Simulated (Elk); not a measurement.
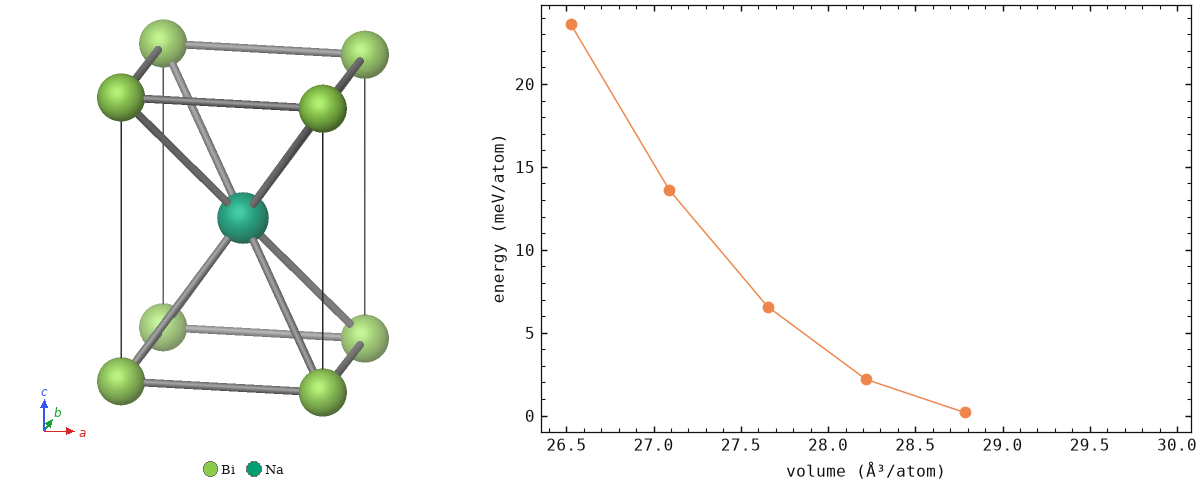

Plotted: energy against volume for NaBi, space group P4/mmm (No. 123). The conventional cell is drawn beside the plot.

Starting cell:
```xyz
2
Lattice="3.4052 0.0000 0.0000 0.0000 3.4052 0.0000 0.0000 0.0000 4.8671" Properties=species:S:1:pos:R:3 pbc="T T T"
Bi    0.0000    0.0000    0.0000
Na    1.7026    1.7026    2.4336
```

How it was computed, with Elk 11.2.3 (patched build): all-electron LAPW DFT, no spin polarisation; energies at scaled volumes of the given cell, shape and fractions fixed, counted from the fit's minimum, third-order Birch-Murnaghan fit. Level: PBE.

| setting | value |
| --- | --- |
| k mesh | 8×8×6 |
| occupations | Fermi–Dirac |
| smearing width | 0.05 eV |
| potentials | APW+lo converged |
| program settings | rgkmax 10 |

The points at volume 29.35 Å³/atom and 29.91 Å³/atom are left out of the plot. What values does the calculation give there?

```
volume (Å³/atom)  energy (meV/atom)
           29.35               0.33
           29.91               2.41
```

Note: spin-orbit coupling left out, heavy elements; shape and atomic fractions are frozen while scaling, which makes layered, chain and framework solids too stiff.

Cost: the PBE single point behind this (2 atoms in its input) needed 6 min of wall time on 4 threads of Arm Neoverse V1. Command: `OMP_NUM_THREADS=4 elk`. The host was shared with other jobs, which can slow a run.
